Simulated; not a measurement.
**Run report: LiBr, GW calculation**

- system: LiBr (Fm-3m, 2 atoms in the cell)
- method: G0W0 on PBE, plane waves, PAW, no spin polarisation

The structure derives from an entry of the Crystallography Open Database. The geometry comes from this level: r2SCAN. It belongs to a series of runs on one base structure; here: k mesh.

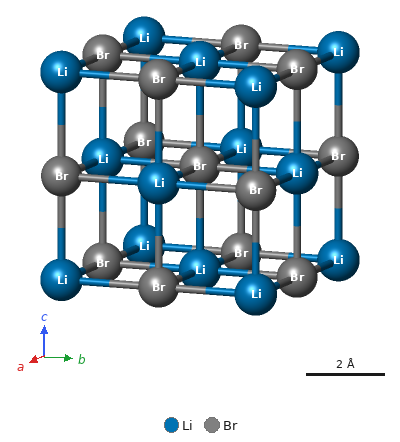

Fig. 1: The input geometry (ball-and-stick view of the cell 4 times as large as that of the calculation, set on its symmetry axes, seen slightly off an axis).

Key numbers

```tsv
quantity	value
outcome	converged
space group (tolerance 0.01 Å)	Fm-3m (225)
electrons treated	10
free energy	−2990.9581 eV
Fermi energy	2.146 eV
gap on the k-point mesh	4.99 eV
quasiparticle gap on the mesh	7.00 eV
hardware	4 threads of Arm Neoverse N1, 98 GiB of memory available, shared host
wall time	13 s (CPU time 42 s)
peak memory	0.3 GiB
```

Remarks

The GW levels are not extrapolated in basis or mesh.

Input file
```yaml
crystal:
  lattice:
    - [0.0, 2.7395485832, 2.7395485832]
    - [2.7395485832, 0.0, 2.7395485832]
    - [2.7395485832, 2.7395485832, 0.0]
  atoms:
    - { symbol: Li, position: [0.0, 0.0, 0.0] }
    - { symbol: Br, position: [0.5, 0.5, 0.5] }
kpoints:
  mp_grid: { grid: [6, 6, 6] }
hamiltonian:
  xc: pbe
scf:
  occupations: { method: fixed }
gw:
  n_empty_bands: 66
  ecut_chi: 80
  qp_bands: [v2, c2]
  qp_kpoints: band_edges
  screening: { model: contour_deformation }
```

Run as:
```bash
dft run input.yaml --threads 4 --pin off --max-ram 5529MiB --backend cpu --events-out ev --progress --plain --runs-dir out
```

Output
```
Engine: dft, aarch64-unknown-linux-gnu
Pseudopotentials: kind: paw
Pseudopotential: Li, paw, valence charge 3, recommended cutoff 420 eV (normal), Li.paw
Pseudopotential: Br, paw, valence charge 7, recommended cutoff 420 eV (normal), Br.paw
Functional definition: PBE
  parameter kappa = 0.804
  parameter beta = 0.06672455060314922
  exchange = pbe_x(kappa = kappa, mu = beta*pi^2/3)
  correlation = pbe_c(beta = beta)
Crystal: 2 atoms, lattice volume = 41.121 Å³
Basis set: ecut = 420 eV, 821 PW (Γ)
Bands: 9, of which v1, the nominal top of the filled ones, is band 5 counted from 1 (4 counted from 0)
Symmetry: 48 space group operations
Space group: Fm-3m (ITA 225), of the structure as read, at distance tolerance 3.5e-5 Å
k-points: 16 of 216
Non-local potential: Li, projectors of the file, l = 0: 3, l = 1: 2, l = 2: 1
Non-local potential: Br, projectors of the file, l = 0: 2, l = 1: 2, l = 2: 2
PAW form: soft (Blöchl's): semilocal exchange-correlation on the pseudo side does not see the compensation charge
PAW one-centre angular grid: Li, 110 points (default); XC on 64 Gauss nodes
PAW one-centre angular grid: Br, 110 points (default); XC on 64 Gauss nodes
Initial density: superposition of atomic densities (neutral atoms: chi_scale 0, normalization atom), corrected by the library's trained network
Initial wavefunctions: pseudopotential atomic-orbital guess
Functional: x = pbe(κ = 0.804, μ = 0.2195149727645171), c = pbe(β = 0.06672455060314922)
SCF iter   1: F=—  HF=-2990.958117 eV  |F-HF|=—  |Δ(HF+E_count)|=         —  Δρ=4.09e-4  dr2=1.15e-4  ethr=1.77e-3  ⟨swp⟩=5.4  Hψ=890  notcnv=0  defer=28
preconditioner: auto → none  [insulator: Δε(μ)=4.988 eV  Ē_g=12.979 eV  n_scr=8 (ndim 8)  ℏωp=16.4 eV  f_vac=0.000  ε∞_Penn≈2.6]
SCF iter   2: F=—  HF=-2990.958091 eV  |F-HF|=—  |Δ(HF+E_count)|=   2.60e-5  Δρ=1.22e-4  dr2=6.61e-6  ethr=1.15e-6  ⟨swp⟩=2.9  Hψ=409  notcnv=0  defer=30
SCF iter   3: F=—  HF=-2990.958088 eV  |F-HF|=—  |Δ(HF+E_count)|=   3.51e-6  Δρ=4.02e-5  dr2=2.87e-7  ethr=6.61e-8  ⟨swp⟩=2.1  Hψ=209  notcnv=0  defer=27
iter 4 did not close the SCF: its close was put off for the readings that it lacked (scf_convergence_deferred on its scf_iter line)
SCF iter   4: F=-2990.958088 eV  HF=-2990.958088 eV  |F-HF|=2.61e-8  |Δ(HF+E_count)|=   3.75e-7  Δρ=7.69e-6  dr2=3.83e-8  ethr=2.87e-9  ⟨swp⟩=2.0  Hψ=224  notcnv=0  defer=29
iter 5 did not close the SCF: its close was put off for the readings that it lacked (scf_convergence_deferred on its scf_iter line)
SCF iter   5: F=-2990.958088 eV  HF=-2990.958088 eV  |F-HF|=4.65e-10  |Δ(HF+E_count)|=   1.17e-8  Δρ=1.36e-6  dr2=7.02e-10  ethr=3.83e-10  ⟨swp⟩=2.0  Hψ=202  notcnv=0  defer=29
SCF iter   6: F=-2990.958088 eV  HF=-2990.958088 eV  |F-HF|=4.09e-12  |Δ(HF+E_count)|=  2.31e-10  Δρ=8.63e-8  dr2=1.27e-12  ethr=7.02e-12  ⟨swp⟩=4.5  Hψ=727  notcnv=0
SCF 1 converged in 6 iterations: F = -2990.958088 eV  dr2 = 1.27e-12
  greatest PAW one-centre occupation: 1.000 electrons in one spin orbital (limit 2), on the Li atom at site 0 (counted from 0), in its partial waves of l = 0
NSCF: frozen V_eff on 16 k-points
G₀W₀ screening: q 1/16
G₀W₀ screening: q 2/16 (q-point 6)
G₀W₀ screening: q 3/16 (q-point 7)
G₀W₀ screening: q 4/16 (q-point 8)
G₀W₀ screening: q 5/16 (q-point 11)
G₀W₀ screening: q 6/16 (q-point 14)
G₀W₀ screening: q 7/16 (q-point 15)
G₀W₀ screening: q 8/16 (q-point 9)
G₀W₀ screening: q 9/16 (q-point 12)
G₀W₀ screening: q 10/16 (q-point 16)
G₀W₀ screening: q 11/16 (q-point 2)
G₀W₀ screening: q 12/16 (q-point 3)
G₀W₀ screening: q 13/16 (q-point 5)
G₀W₀ screening: q 14/16 (q-point 10)
G₀W₀ screening: q 15/16 (q-point 4)
G₀W₀ screening: q 16/16 (q-point 13)
G₀W₀ self-energy: k 1/12
G₀W₀ self-energy: k 2/12
G₀W₀ self-energy: k 3/12
G₀W₀ self-energy: k 4/12
G₀W₀ self-energy: k 5/12
G₀W₀ self-energy: k 6/12
G₀W₀ self-energy: k 7/12
G₀W₀ self-energy: k 8/12
G₀W₀ self-energy: k 9/12
G₀W₀ self-energy: k 10/12
G₀W₀ self-energy: k 11/12
G₀W₀ self-energy: k 12/12
NSCF: frozen V_eff on 1 k-points
NSCF: frozen V_eff on 1 k-points
SCF converged after 6 iterations
Free energy (F): -2990.958088 eV
Harris-Foulkes:  -2990.958088 eV  (|F-HF|=4.09e-12)
Internal energy: -2990.958088 eV  (E = F + TS)
E sigma→0 (E₀):  -2990.958088 eV
Fermi energy:    2.146488 eV
--- Per-component energies (eV) ---
  E_band       = -101.267142
  E_kinetic    = 155.772132
  E_local      = -309.870693  (includes V_loc(G=0)·N_el)
  E_nonlocal   = 37.137046
  E_hartree    = 79.218507
  E_xc         = -276.008943
  E_vxc        = -118.400918  (∫ρ·V_xc dr)
  E_paw        = -2267.628018  (= ΣΔE_a)
  E_vpaw       = -24.341739  (= ΣTr[D̂ρ^β])
  E_aug_tail   = 0.000011  (compensation charges beyond the density's cutoff)
  E_ewald      = -409.578131
  E_smearing   = -0.000000  (= −TS)
  E_closure    = 0.000000  (closes the sum)
  Σ components = -2990.958088   (vs F -2990.958088, Δ=0.00e0)
--- Band table (eV; the first three rows and the last of 16) ---
  k-point 0: bands = ["-42.2224", "-11.3268", "2.1465", "2.1465", "2.1465", "7.1373", "12.6695", "12.6695", "12.6695"]
  k-point 1: bands = ["-42.2222", "-11.2146", "1.1923", "2.0737", "2.0737", "7.9168", "11.7448", "12.1323", "12.1323"]
  k-point 2: bands = ["-42.2216", "-10.9726", "-0.2013", "1.9405", "1.9405", "8.0327", "10.7567", "10.7567", "12.7519"]
  k-point 15: bands = ["-42.2210", "-10.6478", "-0.4337", "0.4276", "0.9855", "9.3210", "10.4722", "11.9765", "12.7594"]
--- G₀W₀: contour deformation, 5 samples at zero and on the imaginary axis and 3 off it, 216 q-points, 66 empty bands' worth ---
  eigenvalues of the whole cell's RPA ε∞ on this k-mesh (on a slab, of 1 + 4πα/V) = 3.1901, 3.1901, 3.1901; static W/v taken at q = 0 is 0.313474
  bands read: the sum over 71 bands ends inside a degenerate multiplet in 3 slots, whose members it reads at an even weight; the widest, k=0: bands 70 to 72 (counted from 1) at 2/3 each
  gw.qp_kpoints: band_edges: 12 of 16 stored k-points solved, in 1 pass; an edge of the gap read off the rows below is read off those points alone
    valence top: of the k-points left out ik 5 came nearest to being solved in a further pass, in band 4 (counted from 1, as in the quasiparticle table): it holds the edge there only if its correction is more favourable than any solved in that band by at least 0.577 eV; those differ by 0.242 eV
    conduction bottom: of the k-points left out ik 11 came nearest to being solved in a further pass, in band 6 (counted from 1, as in the quasiparticle table): it holds the edge there only if its correction is more favourable than any solved in that band by at least 1.747 eV; those differ by 0.154 eV
    ik  band        ε_KS         Σx   Σc(E_QP)       V_xc       Z   E_QP_lin       E_QP  E_QP is
     0     4      2.1465   -19.8807     2.3109   -16.2906  0.8037     0.8507     0.8674  root
     0     5      2.1465   -19.8807     2.3109   -16.2906  0.8037     0.8507     0.8674  root
     0     6      7.1373    -6.2828    -3.4552   -10.4654  0.8390     7.8688     7.8647  root
     0     7     12.6695    -4.4524    -3.8690    -9.1565  0.8233    13.5129    13.5045  root
     1     4      2.0737   -19.8313     2.3275   -16.2116  0.8033     0.7644     0.7816  root
     1     5      2.0737   -19.8313     2.3275   -16.2116  0.8033     0.7644     0.7816  root
     1     6      7.9168    -6.3715    -3.5149   -10.6668  0.8354     8.7022     8.6972  root
     1     7     11.7448    -4.8039    -3.8791    -9.4913  0.8214    12.5608    12.5531  root
     2     4      1.9405   -19.7660     2.3609   -16.0894  0.8024     0.6067     0.6249  root
     2     5      1.9405   -19.7660     2.3609   -16.0894  0.8024     0.6067     0.6249  root
     2     6      8.0327    -4.9423    -3.4868    -9.1483  0.8390     8.7561     8.7518  root
     2     7     10.7567    -3.8842    -3.8302    -8.6079  0.8285    11.6585    11.6503  root
     3     4      1.8794   -19.7465     2.3769   -16.0434  0.8020     0.5346     0.5532  root
     3     5      1.8794   -19.7465     2.3769   -16.0434  0.8020     0.5346     0.5532  root
     3     6      7.7795    -4.6515    -3.4259    -8.7644  0.8410     8.4702     8.4665  root
     3     7     10.2592    -3.8854    -3.7449    -8.5122  0.8316    11.1487    11.1411  root
     4     4      1.8170   -19.5024     2.3728   -15.7970  0.8017     0.4656     0.4846  root
     4     5      1.8170   -19.5024     2.3728   -15.7970  0.8017     0.4656     0.4846  root
     4     6      8.4728    -7.0909    -3.5661   -11.4981  0.8308     9.3202     9.3139  root
     4     7     11.2187    -3.9549    -3.7071    -8.3486  0.8308    11.9101    11.9053  root
     6     4      1.1983   -18.7750     2.4603   -14.9032  0.7982    -0.2364    -0.2132  root
     6     5      1.6214   -19.4013     2.4184   -15.6200  0.8004     0.2381     0.2585  root
     6     6      8.7466    -5.0668    -3.5282    -9.3522  0.8357     9.5087     9.5038  root
     6     7     10.1349    -4.7310    -3.7327    -9.3329  0.8286    11.0117    11.0042  root
     7     4      1.0459   -18.6436     2.5033   -14.7051  0.7968    -0.4138    -0.3893  root
     7     5      1.8586   -19.6844     2.3738   -15.9827  0.8020     0.5121     0.5308  root
     7     6      8.7779    -4.9320    -3.5681    -9.2716  0.8355     9.5546     9.5494  root
     7     7     10.6377    -4.9980    -3.7893    -9.6618  0.8253    11.5203    11.5123  root
     8     4      1.4074   -18.9925     2.4418   -15.1590  0.7992    -0.0063     0.0157  root
     8     5      2.0953   -19.9357     2.3299   -16.3156  0.8034     0.7880     0.8051  root
     8     6      8.7466    -5.9185    -3.6315   -10.3786  0.8323     9.5815     9.5753  root
     8     7     11.1469    -4.9299    -3.7622    -9.4836  0.8254    11.9451    11.9384  root
     9     4      1.2422   -18.9919     2.5012   -15.0728  0.7976    -0.1992    -0.1757  root
     9     5      1.2422   -18.9919     2.5012   -15.0728  0.7976    -0.1992    -0.1757  root
     9     6      8.9512    -5.0574    -3.6052    -9.4408  0.8326     9.7348     9.7293  root
     9     7      9.7560    -3.9474    -3.4910    -8.0475  0.8380    10.3684    10.3652  root
    10     4      0.7226   -18.4696     2.6017   -14.3829  0.7938    -0.7901    -0.7623  root
    10     5      1.1802   -18.9606     2.5145   -15.0204  0.7972    -0.2694    -0.2455  root
    10     6      8.7797    -4.7684    -3.5545    -9.0645  0.8348     9.5262     9.5214  root
    10     7     10.1266    -4.8799    -3.5736    -9.1706  0.8320    10.8485    10.8437  root
    12     4      0.9869   -18.8121     2.5632   -14.7963  0.7956    -0.4912    -0.4657  root
    12     5      0.9869   -18.8121     2.5632   -14.7963  0.7956    -0.4912    -0.4657  root
    12     6      8.4047    -5.0543    -3.5144    -9.2995  0.8349     9.1400     9.1354  root
    12     7      9.2439    -3.9864    -3.4096    -7.9809  0.8402     9.8317     9.8289  root
    14     4      0.3490   -18.0836     2.6752   -13.8873  0.7908    -1.2030    -1.1721  root
    14     5      1.2977   -19.0216     2.4705   -15.1420  0.7984    -0.1342    -0.1113  root
    14     6      9.8456    -4.7216    -3.7367    -9.2912  0.8301    10.6853    10.6786  root
    14     7     10.0582    -5.3486    -3.7117    -9.9132  0.8266    10.9184    10.9111  root
```

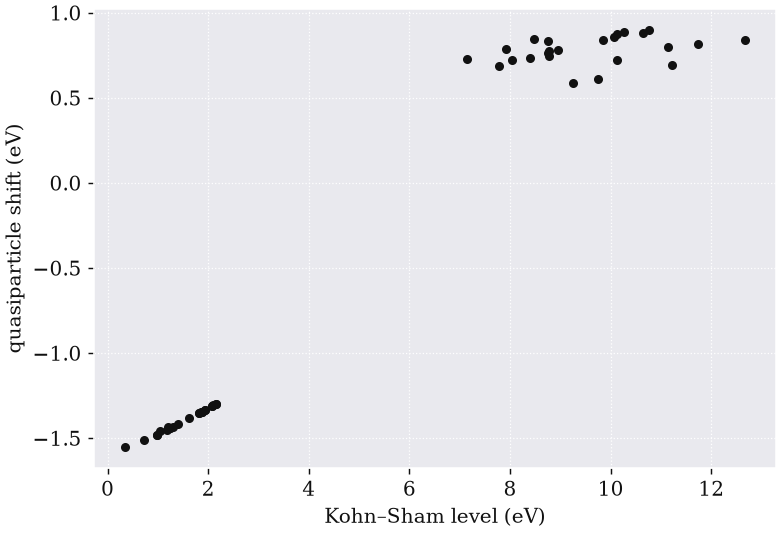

Fig. 2: Quasiparticle corrections (linearised) against the Kohn–Sham levels, for the bands and k-points computed. On this mesh the gap goes from 4.99 to 7.00 eV.

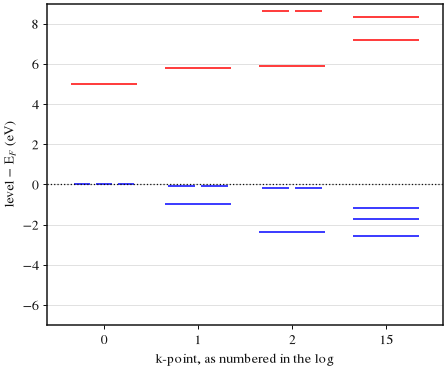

Fig. 3: Kohn–Sham levels near the Fermi level (dotted) at the few k-points that the log prints; levels within 0.02 eV of each other stand side by side. Among these points the highest filled and lowest empty levels are 4.99 eV apart, which is the gap on the mesh.
